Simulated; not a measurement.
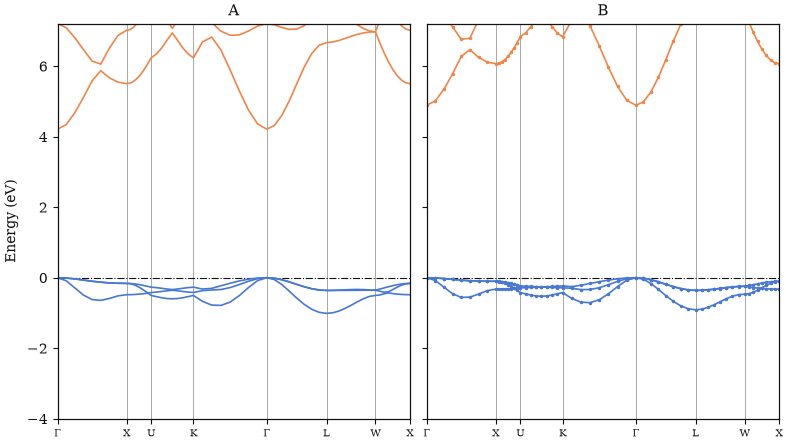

Band structures of two compounds with space group Fm-3m and 2 atoms in the cell that differ in one element, each in its own cell. Zero is the valence-band top, or the Fermi level for a metal. Level of theory: DFT, PBEsol, all-electron PAW with datasets made for the crystal, scalar-relativistic, no spin polarisation.

### Which panel is which compound? They are RbCl and RbBr.

A is RbBr; B is RbCl. Gaps along the path: RbCl 4.89 eV (direct), at 35.1 Å³ per atom; RbBr 4.21 eV (direct), at 40.3 Å³ per atom. Going from Cl to the heavier Br narrows the gap by 0.68 eV.

Of two timed runs behind this, the shorter took 3.9 s of wall time and the longer 5.6 s, on one thread of Intel Xeon 6975P-C (Granite Rapids). Shared hosts; development build.
